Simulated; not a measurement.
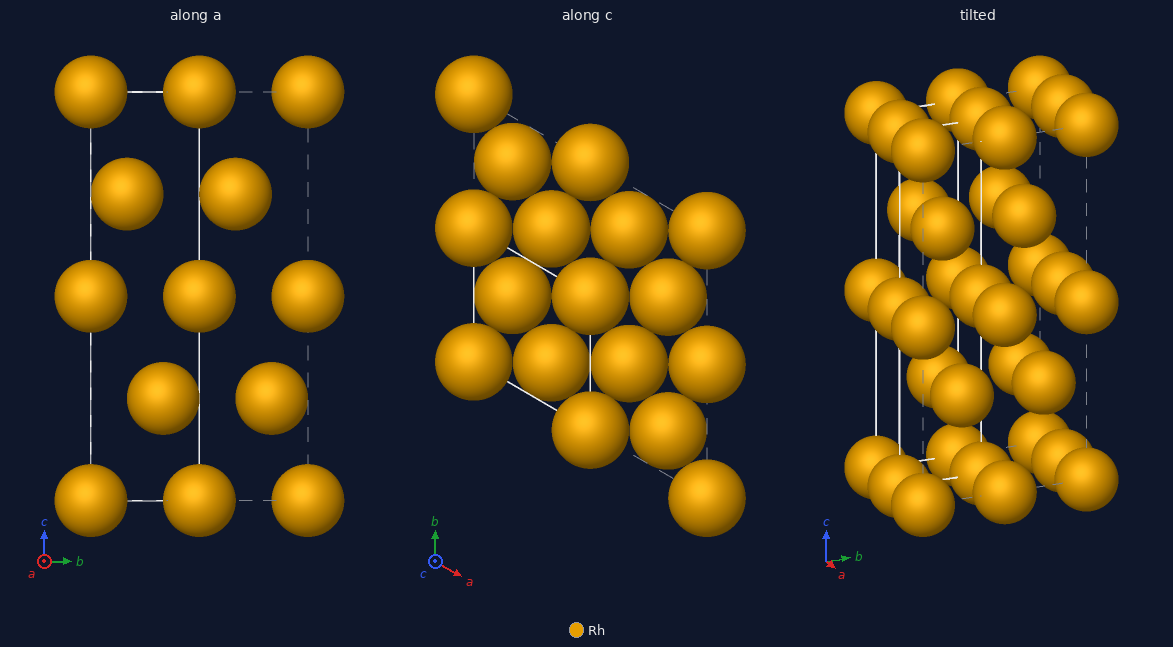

Spheres-only representation of a periodic structure, projected along the a axis, along the c axis and slightly off an axis. 2×2×1 cells are drawn; the solid outline is the unit cell. Cell: a = 2.702 Å, b = 2.677 Å, c = 8.705 Å, α = 90.00°, β = 90.00°, γ = 120.31°.

Give a description of the structure.

The element is rhodium. Strictly the space group is Cmcm (No. 63, within 0.01 Å). It is a distorted form of a primitive hexagonal structure, space group P6_3/mmc (No. 194) within 0.25 Å: double hexagonal close-packed (α-La type). The cell holds four atoms. Rh bonds to twelve Rh at about 2.7 Å.

The cell started as a structure listed in the Materials Project. Later steps of the study changed the cell or its atoms. It was set up as input for a calculation with the program.

Time and hardware: the PBEsol cell relaxation behind this (4 atoms in its input) was stopped at its time limit after 6.6 min of wall time on one thread of AMD EPYC 7571, with a peak memory of 1.9 GiB. The host was shared, and the program was a development build.
